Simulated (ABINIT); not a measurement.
System: NiAs-type SrO, space group P6_3/mmc, 4 atoms in the cell.

```xyz
4
Lattice="3.5533 0.0000 0.0000 -1.7766 3.0772 0.0000 0.0000 0.0000 6.2173" Properties=species:S:1:pos:R:3 pbc="T T T"
Sr    1.7766    1.0257    4.6630
Sr    0.0000    2.0515    1.5543
O     0.0000    0.0000    3.1087
O     0.0000    0.0000    0.0000
```

Level of theory: LDA, JTH PAW LDA v2.0, no spin polarisation, no spin-orbit coupling, 9×9×5 k mesh, 626 eV cutoff, Fermi-Dirac smearing of 0.05 eV; code ABINIT.

What does the calculation give for the electronic structure? The path is Γ–M–K–Γ–A–L–H–A.

The bands leave a gap. The gap along this path is 2.87 eV and direct: both edges lie at Γ. At M the lowest conduction band lies only 0.07 eV higher. The top valence level at Γ is a single band, not degenerate (spin aside). The top valence band spans 1.0 eV and the lowest conduction band 2.0 eV. The direct gaps are 2.87 eV at Γ, 5.43 eV at A and 5.57 eV at H.

LDA, GGA and most meta-GGA functionals understate gaps. The cell is at −6 GPa in this functional. The usual form of SrO is rocksalt.

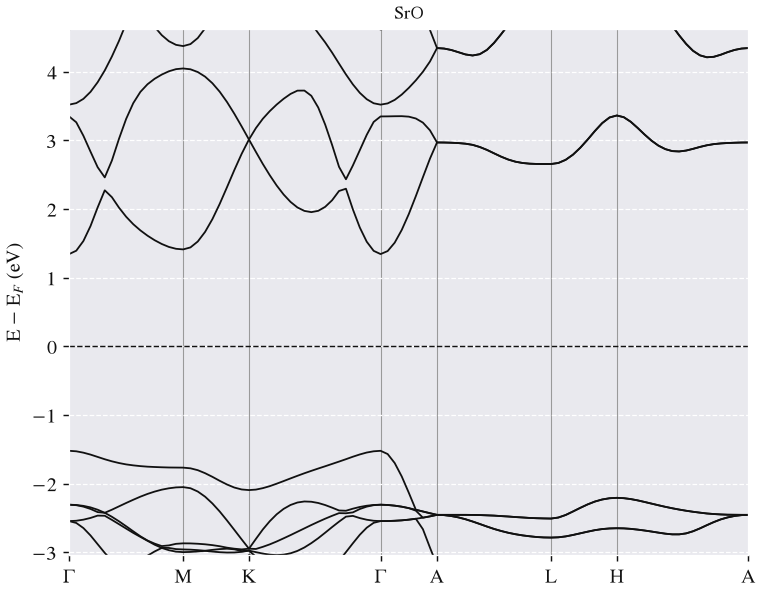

Band structure. Energies are counted from the Fermi level. The path runs straight from each named point to the next.

The LDA band structure behind this (4 atoms in its input) needed 2.9 min of wall time on one thread of Arm Neoverse V1. Command: `abinit run.abi > log 2>&1`. The host was shared, so the time is rough.
